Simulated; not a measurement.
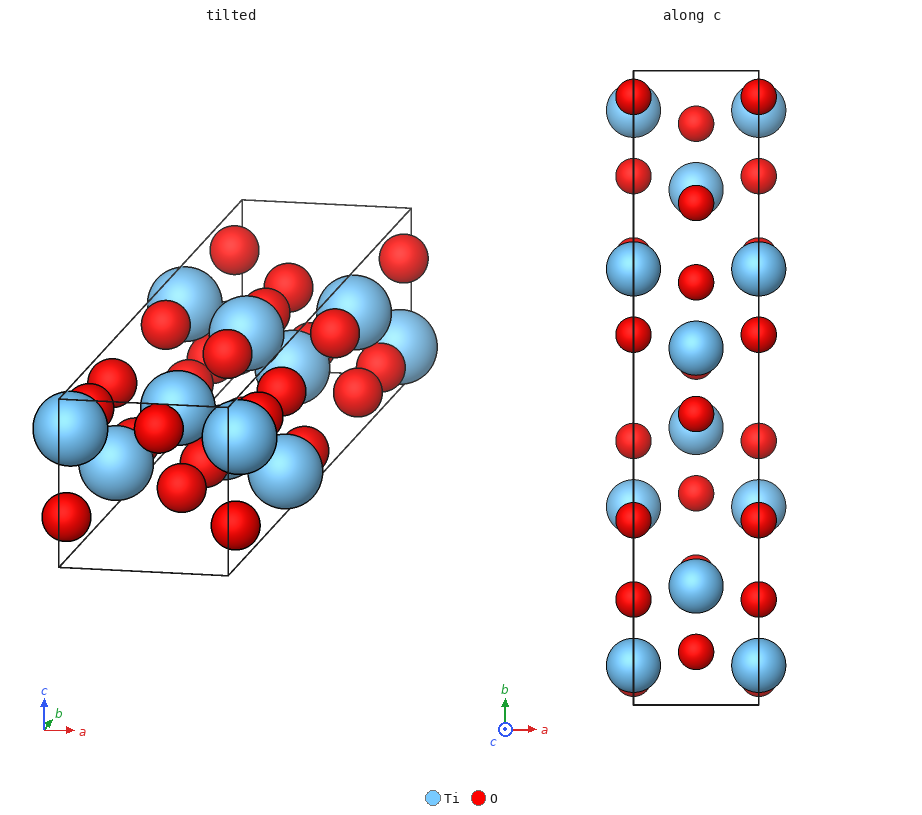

Shown here is a spheres-only view of the crystal, taken slightly off an axis and along the c axis. The wireframe shows the conventional unit cell.

Explain the picture.

The stoichiometry is TiO2. The symmetry is that of Cmcm (No. 63), on a base-centred orthorhombic lattice. The cell comprises 8 formula units: 8 Ti, 16 O.

Source of the structure: a structure as deposited in the Crystallography Open Database. The cell was then strained or its atoms displaced on purpose. A calculation with the program used it as input.

At this level of theory the cell isn't at rest (stretched, at -4 GPa and force components up to 1.4 eV/Å), so its distances can differ from those at equilibrium, the more so the softer the solid.

A run of the PBEsol single point behind this took 12 s (wall time) on 2 threads of Intel Xeon Platinum 8259CL (Skylake/Cascade Lake). Shared host; development build.
